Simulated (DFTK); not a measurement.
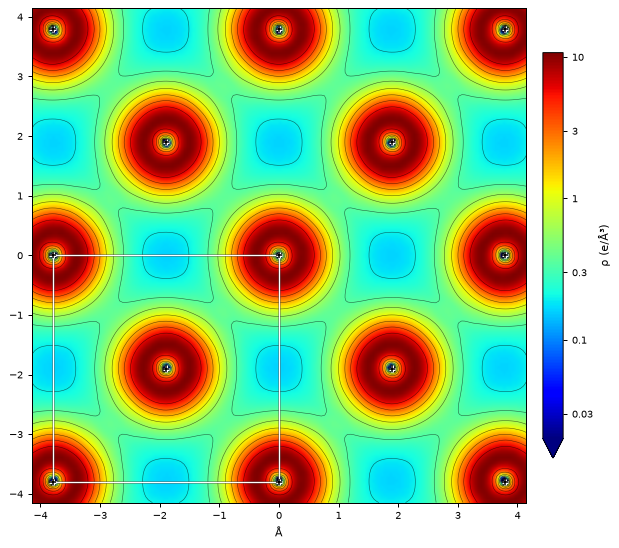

The valence charge density (pseudo) on a plane through atoms (crosses mark nuclei in the plane).

These are results of Kohn-Sham DFT of a periodic cell, PBE, dojo.nc.sr.PBE.v0_4_1.standard.upf (DFTK), not measurements.

Candidates:
A. B, a = 2.35 Å, b = 2.35 Å, c = 1.59 Å, α = 90.00°, β = 90.00°, γ = 90.00°. Space group P4/mmm; a generated structure, not necessarily the stable one.
B. NbTe2, a = 3.72 Å, b = 3.72 Å, c = 7.15 Å, α = 90.00°, β = 90.00°, γ = 120.00°. Space group P-3m1; a cell that goes back to a database of computed crystals (as listed there, or changed since), not necessarily the ambient phase.
C. Rh, a = 3.80 Å, b = 3.80 Å, c = 3.80 Å, α = 90.00°, β = 90.00°, γ = 90.00°. Space group Fm-3m; computed pressure about 8 GPa in this cell.

> Which candidate gave the map?

Candidate C: Rh on the (100) plane of the conventional cell, which holds Rh. Rh–Rh (2.68 Å): ρ at the midpoint is about 0.4 e/Å³.

Timing: 3 timed runs behind this (PBE single point) took 81 s to 10 min of wall time each, on one thread of AMD EPYC 9R14 (Zen 4) or Intel Xeon Platinum 8259CL (Skylake/Cascade Lake). Launch command: `julia --threads=1 run.jl`. The hosts were shared with other jobs, which can slow a run.
